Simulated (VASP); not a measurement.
# PtS: 7 runs along one coordinate

System: PtS (4 atoms in the cell).
Method: Kohn-Sham DFT of a periodic cell, PBE, VASP PAW PBE potentials, recommended, no spin polarisation (VASP 6.6.1).

The 7 runs differ only in the geometry, by an even scaling of the cell at fixed fractional positions. The structure derives from a Materials Project entry.

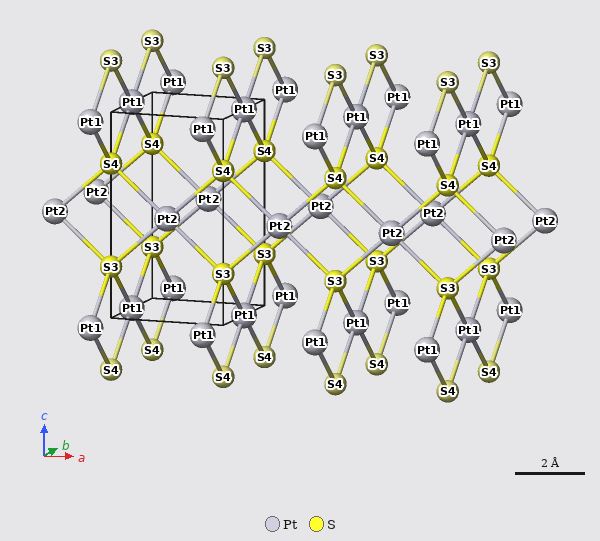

Figure 1. The structure of run 4 (ball-and-stick view of the cell of the calculation, repeated 3 × 1 × 1, seen slightly off an axis; neighbours outside the cell are drawn fainter; atoms are numbered from 1 in the order of the input).

**INCAR of run 4**
```
SYSTEM = PtS
PREC = Accurate ; ENCUT = 520
EDIFF = 1E-7 ; ISMEAR = -1
SIGMA = 0.05 ; LREAL = .False.
LASPH = .True. ; NELM = 80
ALGO = Normal ; ISIF = 2
LWAVE = .False. ; LCHARG = .False.
GGA = PE ; NBANDS = 24
```

**KPOINTS of run 4**
```
Automatic mesh
0
Gamma
  8 8 5
  0 0 0
```

**POSCAR of run 4**
```
PtS
1.0
    3.4944617300      0.0000000000      0.0000000000
    0.0000000000      3.4944617300      0.0000000000
    0.0000000000      0.0000000000      6.1162938900
Pt S
2 2
Direct
    0.0000000000      0.5000000000      0.0000000000
    0.5000000000      0.0000000000      0.5000000000
    0.0000000000      0.0000000000      0.2500000000
    0.0000000000      0.0000000000      0.7500000000
```

Command:
```bash
cat potpaw_PBE.64/Pt/POTCAR potpaw_PBE.64/S/POTCAR > POTCAR
mpirun -np 1 vasp_std > vasp.out
```

Run 3 has the same physical settings and fractional positions; its lattice vectors (Å) are:
```
   3.471008    0.000000    0.000000
   0.000000    3.471008    0.000000
   0.000000    0.000000    6.075244
```

**Results, with one run withheld**

| run | volume per atom (Å³) | free energy per atom, from the lowest run given (meV) | pressure (GPa) | gap on the mesh (eV) |
| --- | --- | --- | --- | --- |
| 1 | 17.552 | 54.41 | 13.22 | 0.70 |
| 2 | 17.925 | 28.28 | 9.12 | 0.59 |
| 3 | 18.298 | ? | ? | ? |
| 4 | 18.672 | 2.04 | 2.26 | 0.40 |
| 5 | 19.045 | 0.00 | −0.60 | 0.31 |
| 6 | 19.419 | 4.24 | −3.14 | 0.23 |
| 7 | 19.792 | 14.04 | −5.38 | 0.15 |

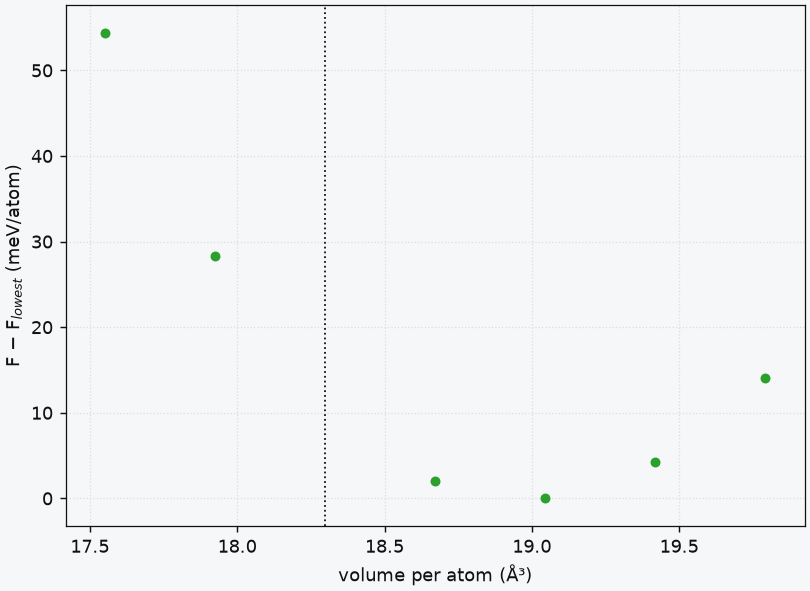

Figure 2. Free energy per atom of the runs given; the dotted line marks run 3.

Estimate the energy of run 3 from the others.

A cubic polynomial in V^(−2/3) (the Birch–Murnaghan form), fitted to the 6 runs given, misses them by at most 0.01 meV per atom. With x = V^(−2/3) − 0.14191 Å⁻², it reads F = 1.5694 + 2538.2 x + 9.5888e+05 x² + 3.8902e+06 x³ (meV per atom). At run 3 it gives 11.18 meV per atom, and the run itself gives 11.16. The slope of the fit gives a pressure −dF/dV of 5.57 GPa there, and the run prints 5.48 GPa. The two needn't agree exactly: the fit is approximate, and the printed stress carries an error of its own. The fit has its minimum at 18.973 Å³ per atom, where V d²F/dV² gives 140 GPa. Cell shape and fractional positions are held, so this is the stiffness under even scaling; the relaxed bulk modulus wasn't computed. The gap on the mesh goes, without turning, from 0.70 eV in run 1 to 0.15 eV in run 7; run 3 has 0.49 eV. These are gaps of this functional on this mesh, which can miss the band edges; they aren't the measured gap.

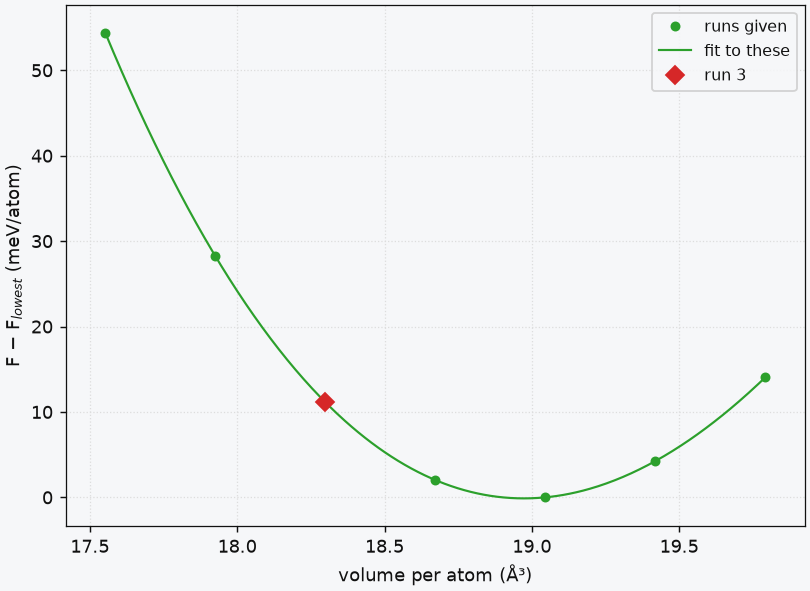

Figure 3. The fit and the withheld run.

**OSZICAR and lines of OUTCAR (run 3)**
```
N       E                     dE             d eps       ncg     rms          rms(c)
DAV:   1     0.174367903940E+03    0.17437E+03   -0.15223E+04  2160   0.123E+03
DAV:   2    -0.152138446052E+02   -0.18958E+03   -0.17642E+03  2584   0.249E+02
DAV:   3    -0.230476938404E+02   -0.78338E+01   -0.77425E+01  2760   0.513E+01
DAV:   4    -0.231490237774E+02   -0.10133E+00   -0.10130E+00  2544   0.648E+00
DAV:   5    -0.231510468404E+02   -0.20231E-02   -0.20228E-02  2800   0.912E-01    0.212E+01
DAV:   6    -0.222077031198E+02    0.94334E+00   -0.29276E+00  2272   0.138E+01    0.112E+01
DAV:   7    -0.221300682181E+02    0.77635E-01   -0.27628E-01  2376   0.438E+00    0.523E+00
DAV:   8    -0.221107594774E+02    0.19309E-01   -0.37584E-02  2760   0.152E+00    0.468E-01
DAV:   9    -0.221102520428E+02    0.50743E-03   -0.30684E-03  2512   0.393E-01    0.266E-01
DAV:  10    -0.221103736326E+02   -0.12159E-03   -0.63393E-04  2552   0.158E-01    0.445E-02
DAV:  11    -0.221103612709E+02    0.12362E-04   -0.33954E-05  2704   0.373E-02    0.254E-02
DAV:  12    -0.221103618968E+02   -0.62591E-06   -0.13994E-05  2608   0.222E-02    0.887E-03
DAV:  13    -0.221103616279E+02    0.26885E-06   -0.76846E-07  2648   0.563E-03    0.378E-03
DAV:  14    -0.221103617573E+02   -0.12934E-06   -0.13372E-07  1808   0.212E-03    0.162E-03
DAV:  15    -0.221103618284E+02   -0.71097E-07   -0.42308E-08  1448   0.122E-03
   1 F= -.22110362E+02 E0= -.22110311E+02  d E =-.101833E-03
[... from OUTCAR:]
  free energy    TOTEN  =       -22.11036183 eV
  energy without entropy =      -22.11026000  energy(sigma->0) =      -22.11031091
 E-fermi :   7.2762     XC(G=0): -10.9450     alpha+bet :-12.4389
  free  energy   TOTEN  =       -22.1103618284 eV
  energy  without entropy=      -22.1102599952  energy(sigma->0) =      -22.11031091
```

Notes: Spin–orbit coupling is left out, which matters for Pt.

Wall time of the runs with 4 atoms in the input: PBE single point, 56 s; PBE equation of state (6 runs), 55 to 64 s each. They ran on one MPI rank of Intel Xeon Platinum 8488C (Sapphire Rapids). The times give a sense of scale, and aren't a controlled comparison. The hosts were shared, so the times are rough.
